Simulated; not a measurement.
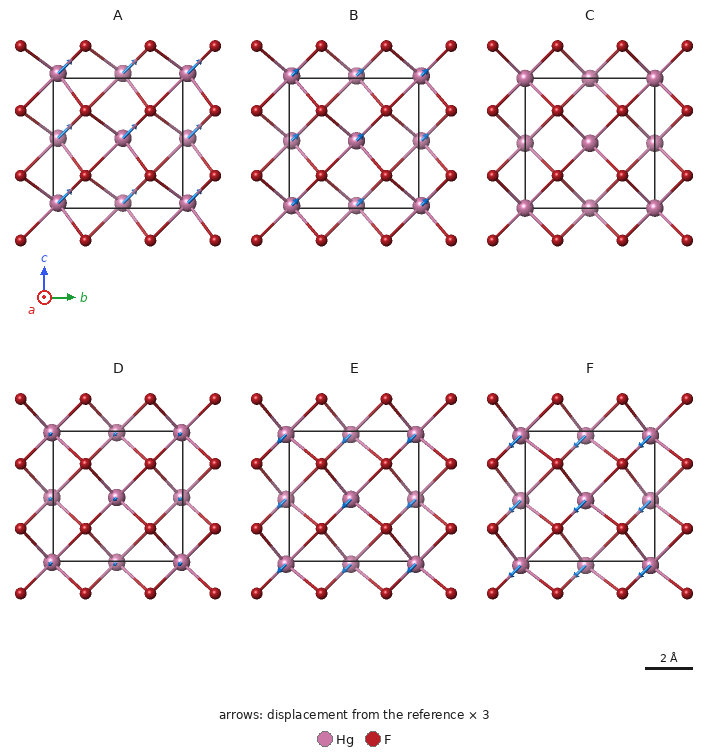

Frames of a one-coordinate scan of crystalline HgF$_{2}$ (Fm-3m). A ball-and-stick model of the conventional cell (4 times the calculation's cell), seen along the a axis. Blue arrows: displacements from the reference. Lengths and directions refer to the drawn axes.

All numbers below come from DFT LDA, scalar-relativistic, plane waves, PAW. Set-up: plane-wave cutoff 420 eV; k-point mesh 8 × 8 × 8; occupations gaussian; smearing width 0.05 eV; no spin polarisation. Energies (free energies at the smearing named) are counted from the cell as listed in its source, which wasn't relaxed.

Which coordinate changes from frame to frame?

The whole Hg sublattice is shifted rigidly, towards the nearest copy of atom 1 (Hg) at 3.917 Å, all else fixed. In the frames the displacement is −0.30 Å (A), −0.15 Å (B), 0.00 Å (C), 0.075 Å (D), 0.1875 Å (E), 0.2625 Å (F). Their energies are 193.8 meV/cell, 42.6 meV/cell, 0.0 meV/cell, 10.3 meV/cell, 68.3 meV/cell, 142.8 meV/cell.

Time and hardware: 7 of the runs behind this (LDA single point; inputs of 3 atoms) needed 2 to 6.8 s of wall time each (median 6.7 s), on one thread of Arm Neoverse V1. The hosts were shared, and the program was a development build.
